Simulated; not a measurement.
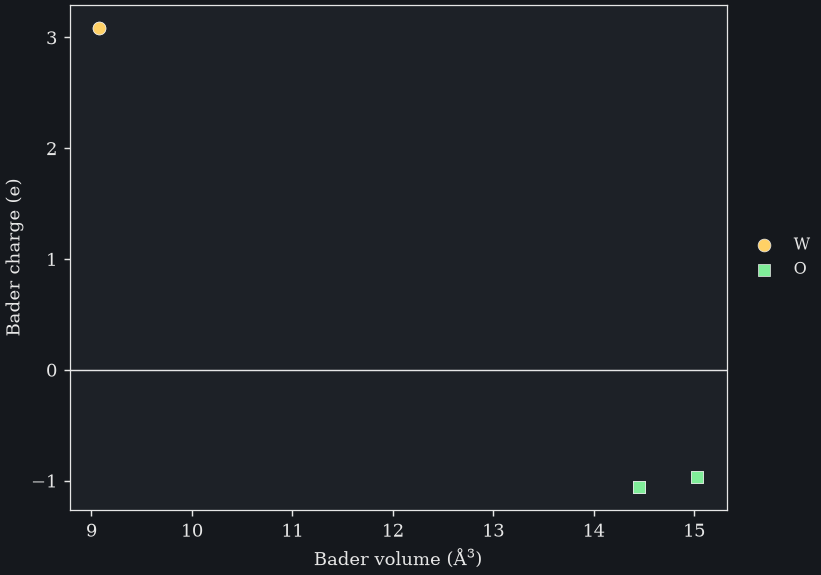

Bader charges of the atoms (positive: electrons lost), against the volumes of their basins.

System: WO$_{3}$, space group P4/nmm, 8 atoms in the cell, a database entry, rescaled.

Space group P4/nmm:1 (No. 129). a = 5.291 Å, b = 5.291 Å, c = 3.926 Å, α = 90.00°, β = 90.00°, γ = 90.00°
```csv
atom,site,symmetry,x,y,z
W,2c,4mm,0.5000,0.0000,0.9336
O,4d,..2/m,0.2500,0.7500,0.0000
O,2c,4mm,0.5000,0.0000,0.4940
```

Computed with an electronic-structure code: DFT with PBE, PAW plane waves, no spin polarisation, 5×5×7 k mesh, 420 eV cutoff, cold smearing of 0.021 eV.

Q: What are the charges by element?

A: The Bader charges are W +3.09 e and O from −1.06 to −0.97 e. Electrons move from W to O, 6.2 e a cell.

Q: Which atoms take the most room?

A: O has the largest basins, 14.6 Å³ on average, and W the smallest, 9.1 Å³.

The atoms aren't at rest in this cell (largest force 1.2 eV/Å), so the relaxed material can differ. The cell is at 9 GPa in this functional. Spin-orbit coupling is left out, which matters for W.

Run time: the run behind this (8 atoms in its input) needed 80 s of wall time on one thread (processor not recorded). The program was a development build.
